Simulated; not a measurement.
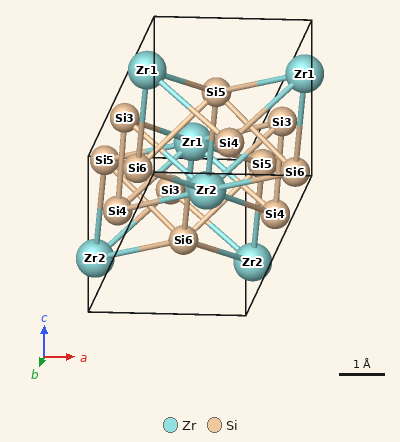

**Figure 1.** The structure as given in the input (ball-and-stick view of the cell 2 times as large as that of the calculation, set on its symmetry axes, seen at an oblique angle; atoms are numbered from 1 in the order of the input). An atom can appear more than once, as a periodic image. Near neighbours in the periodic cell (some may lie outside the picture): Zr has 10 Si at 2.66 to 2.90 Å; Si has 2 Si at 2.37 Å and 6 Zr at 2.66 to 2.90 Å; Si has 4 Si at 2.55 Å and 4 Zr at 2.74 to 2.76 Å.

# ZrSi2: single-point calculation

The run: single-point calculation of ZrSi2 (6 atoms in the cell). Method and program: DFT, PBE, dispersion d4, plane waves, PAW, no spin polarisation.

The structure derives from an entry of the Crystallography Open Database. Figures and captions count atoms from 1; the log counts them from 0 in places.

### The program's output
```
basis.fft_grid_basis auto: the FFT boxes are laid along the combinations [[1, 1, 0], [0, 1, 0], [0, 0, 1]] of the cell's own vectors, 3.594, 7.394 and 3.624 Å long. The dense box has 25×50×25 points. Along the cell's own vectors, as sized, it would have 50×50×25, 2.00 times as many. Of the 8 symmetry operations that the crystal satisfies within crystal.symmetry.tolerance (time reversal apart; of a slab, those that keep its plane) the dense box along the cell's own vectors carries 8, and the one as laid loses 4 of those. basis.fft_grid_basis: typed keeps the cell's own vectors: state it where this run's energies or levels are differenced outside the engine with another run's, or held beside a run that keeps those vectors.
Engine: dft, x86_64-unknown-linux-gnu
Pseudopotentials: kind: paw
Pseudopotential: Zr, paw, valence charge 12, recommended cutoff 420 eV (normal), Zr.paw
Pseudopotential: Si, paw, valence charge 4, recommended cutoff 420 eV (normal), Si.paw
Functional definition: PBE
  parameter kappa = 0.804
  parameter beta = 0.06672455060314922
  exchange = pbe_x(kappa = kappa, mu = beta*pi^2/3)
  correlation = pbe_c(beta = beta)
Crystal: 6 atoms, lattice volume = 93.413 Å³
Basis set: ecut = 420 eV, 1817 PW (Γ), FFT grids on a1+a2, a2, a3, exchange–correlation on 50×100×50 points (8 copies of the dense FFT grid, shifted against one another)
Bands: 26, of which v1, the nominal top of the filled ones, is band 20 counted from 1 (19 counted from 0)
Symmetry: 8 space group operations
Space group: Cmcm (ITA 63), of the structure as read, at distance tolerance 4.5e-5 Å
k-points: 456 of 2744
Non-local potential: Zr, projectors of the file, l = 0: 3, l = 1: 2, l = 2: 2, l = 3: 2
Non-local potential: Si, projectors of the file, l = 0: 2, l = 1: 2, l = 2: 2
PAW form: soft (Blöchl's): semilocal exchange-correlation on the pseudo side does not see the compensation charge
PAW one-centre angular grid: Zr, 590 points (default); XC on 64 Gauss nodes
PAW one-centre angular grid: Si, 110 points (default); XC on 64 Gauss nodes
Initial density: superposition of atomic densities (chi_scale 0.3, normalization cell, long waves kept (reshape's long-wave potential 0.16 eV rms))
Initial wavefunctions: pseudopotential atomic-orbital guess
Functional: x = pbe(κ = 0.804, μ = 0.2195149727645171), c = pbe(β = 0.06672455060314922)
SCF iter   1: F=—  HF=-10920.126278 eV  |F-HF|=—  |Δ(HF+E_count)|=         —  Δρ=6.55e-2  dr2=1.77e1  ethr=3.10e-3  ⟨swp⟩=5.6  Hψ=56779  notcnv=0
preconditioner: auto → Kerker (q_TF=auto, 2.369 Å⁻¹)  [metal: Δε(μ)=0.008 eV  Ē_g=6.484 eV  σ=0.150 eV  W_gap=0.03  n_scr=18 (ndim 8)  ℏωp=18.8 eV  f_vac=0.000  D(μ)=1.17/eV (n_scr^D=2)]
SCF iter   2: F=—  HF=-10917.712173 eV  |F-HF|=—  |Δ(HF+E_count)|=    2.41e0  Δρ=2.96e-2  dr2=4.35e0  ethr=3.10e-3  ⟨swp⟩=3.2  Hψ=25078  notcnv=0  defer=554
SCF iter   3: F=—  HF=-10917.001972 eV  |F-HF|=—  |Δ(HF+E_count)|=   7.10e-1  Δρ=8.03e-3  dr2=2.50e-1  ethr=3.10e-3  ⟨swp⟩=3.2  Hψ=21854  notcnv=0  defer=503
SCF iter   4: F=—  HF=-10916.954307 eV  |F-HF|=—  |Δ(HF+E_count)|=   4.77e-2  Δρ=1.99e-3  dr2=5.20e-3  ethr=6.26e-4  ⟨swp⟩=2.0  Hψ=15837  notcnv=0  defer=487
SCF iter   5: F=—  HF=-10916.954147 eV  |F-HF|=—  |Δ(HF+E_count)|=   1.60e-4  Δρ=4.05e-4  dr2=1.91e-4  ethr=1.30e-5  ⟨swp⟩=2.1  Hψ=17348  notcnv=0  defer=474
SCF iter   6: F=—  HF=-10916.954123 eV  |F-HF|=—  |Δ(HF+E_count)|=   2.42e-5  Δρ=7.75e-5  dr2=5.11e-6  ethr=4.77e-7  ⟨swp⟩=2.1  Hψ=17364  notcnv=0  defer=474
SCF iter   7: F=—  HF=-10916.954119 eV  |F-HF|=—  |Δ(HF+E_count)|=   4.29e-6  Δρ=9.98e-6  dr2=7.66e-8  ethr=2.50e-10  ⟨swp⟩=10.0  Hψ=72436  notcnv=0
SCF iter   8: F=-10916.954119 eV  HF=-10916.954119 eV  |F-HF|=3.47e-9  |Δ(HF+E_count)|=   1.38e-8  Δρ=2.40e-6  dr2=7.50e-9  ethr=1.91e-10  ⟨swp⟩=2.0  Hψ=39921  notcnv=0
SCF 1 converged in 8 iterations: F = -10916.954119 eV  dr2 = 7.50e-9
  greatest PAW one-centre occupation: 0.996 electrons in one spin orbital (limit 2), on the Zr atom at site 1 (counted from 0), in its partial waves of l = 0
SCF converged after 8 iterations
Free energy (F): -10916.954119 eV
Harris-Foulkes:  -10916.954119 eV  (|F-HF|=3.47e-9)
Internal energy: -10916.942059 eV  (E = F + TS)
E sigma→0 (E₀):  -10916.948089 eV
Entropy (-TS):   -0.012060 eV (-2.010 meV/atom)
Fermi energy:    13.748337 eV
--- Per-component energies (eV) ---
  E_band       = -81.175302
  E_kinetic    = 847.752207
  E_local      = -1456.516638  (includes V_loc(G=0)·N_el)
  E_nonlocal   = 263.139548
  E_hartree    = 509.064407
  E_xc         = -554.354794
  E_vxc        = -582.798526  (∫ρ·V_xc dr)
  E_paw        = -7959.466948  (= ΣΔE_a)
  E_vpaw       = -170.878561  (= ΣTr[D̂ρ^β])
  E_aug_tail   = 0.000075  (compensation charges beyond the density's cutoff)
  E_ewald      = -2564.264244
  E_disp       = -2.295672  (pairwise vdW)
  E_smearing   = -0.012060  (= −TS)
  E_closure    = 0.000000  (closes the sum)
  Σ components = -10916.954119   (vs F -10916.954119, Δ=0.00e0)
--- Forces (eV/Å), atoms counted from 1 ---
  atom   1  Zr     0.00000000    -0.22719668     0.00000000
  atom   2  Zr     0.00000000     0.22719668     0.00000000
  atom   3  Si     0.00000000    -0.21963279     0.00000000
  atom   4  Si     0.00000000     0.21963279     0.00000000
  atom   5  Si     0.00000000     0.07941369     0.00000000
  atom   6  Si     0.00000000    -0.07941369     0.00000000
  max |Σ_I F_I| component: 2.78e-17 eV/Å
--- Stress (GPa, compression-positive) ---
        8.427618       0.000000       0.000000
        0.000000       7.565783       0.000000
        0.000000       0.000000       6.642364
  P = ⅓ Tr σ = 7.5453 GPa (75.453 kbar)
--- Band table (eV; the first three rows and the last of 456) ---
  k-point 0: bands = ["-34.7493", "-34.7314", "-13.0840", "-12.8739", "-12.8608", "-12.8460", "-12.8440", "-12.7936", "1.1806", "3.0972", "5.6350", "9.9399", "10.4050", "10.6539", "10.9189", "11.1643", "11.2533", "11.3357", "11.3958", "13.8854", "14.9101", "15.0448", "15.2185", "15.4566", "16.0575", "16.4262"]
  k-point 1: bands = ["-34.7485", "-34.7310", "-13.0806", "-12.8736", "-12.8724", "-12.8451", "-12.8433", "-12.8049", "1.2450", "3.1402", "5.7033", "9.5175", "9.9557", "10.6972", "10.9528", "11.1797", "11.3358", "11.4430", "11.6759", "14.1411", "14.5732", "14.9387", "15.1332", "15.2707", "16.4039", "16.4662"]
  k-point 2: bands = ["-34.7461", "-34.7300", "-13.0712", "-12.9051", "-12.8683", "-12.8472", "-12.8414", "-12.8358", "1.4365", "3.2694", "5.8989", "8.6965", "9.1249", "10.8024", "11.0487", "11.2104", "11.3310", "11.6380", "12.1671", "13.9914", "14.4423", "14.6738", "14.7221", "15.8967", "15.9946", "16.7931"]
  k-point 455: bands = ["-34.7280", "-34.7280", "-13.0840", "-13.0840", "-12.9018", "-12.9018", "-12.8370", "-12.8370", "4.2889", "4.2889", "4.7444", "4.7444", "9.8345", "9.8345", "10.6823", "10.6823", "11.5075", "11.5075", "12.7992", "12.7992", "13.9223", "13.9223", "16.2174", "16.2174", "17.0379", "17.0379"]
```

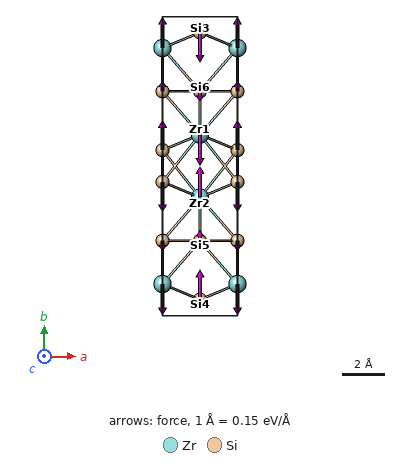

**Figure 2.** Forces on the atoms as pink arrows (ball-and-stick view of the cell 2 times as large as that of the calculation, set on its symmetry axes, along the c axis; atoms are numbered from 1 in the order of the input). The largest act on Zr1, Zr2 (0.23 eV/Å); Si3, Si4 (0.22 eV/Å); Si5, Si6 (0.08 eV/Å). The geometry is not a stationary point of this energy.

The run was set up as follows.

### Input
```yaml
crystal:
  lattice:
    - [1.797012624, -7.1721927433, 0.0]
    - [1.797012624, 7.1721927433, 0.0]
    - [0.0, 0.0, 3.6238859232]
  atoms:
    - { symbol: Zr, position: [0.8946665379, 0.1053334621, 0.75] }
    - { symbol: Zr, position: [0.1053334621, 0.8946665379, 0.25] }
    - { symbol: Si, position: [0.5530999448, 0.4469000552, 0.75] }
    - { symbol: Si, position: [0.4469000552, 0.5530999448, 0.25] }
    - { symbol: Si, position: [0.2503123054, 0.7496876946, 0.75] }
    - { symbol: Si, position: [0.7496876946, 0.2503123054, 0.25] }
basis:
  ecutwfc: 420
kpoints:
  mp_grid: { grid: [14, 14, 14] }
hamiltonian:
  xc: pbe
  dispersion: d4
scf:
  occupations: { method: gaussian, width: 0.15 }
  initial_density: { chi_scale: 0.3 }
output:
  forces: true
  eigenvalues: true
  stress: true
```

Command:
```bash
dft run input.yaml --threads 2 --pin off --max-ram 5120MiB --backend cpu --events-out ev --progress --plain --runs-dir out
```

### Key numbers

- outcome: converged
- space group (tolerance 0.01 Å): Cmcm (63)
- electrons treated: 40
- free energy: −10916.9541 eV
- Fermi energy: 13.748 eV
- gap on the k-point mesh: none (metallic)
- pressure: 7.55 GPa
- largest force (length of the vector): 0.227 eV/Å
- hardware: 2 threads of Intel Xeon @ 2.50GHz (Skylake/Cascade Lake), 189 GiB of memory available, shared host
- wall time: 82 s (CPU time 2.7 min)
- peak memory: 1 GiB

### Notes

Settings noted for this run: scf.initial_density.chi_scale set to 0.3; hamiltonian.dispersion set to d4. The cell is under a pressure of 7.5 GPa at this level, so it is not at its volume of zero pressure.
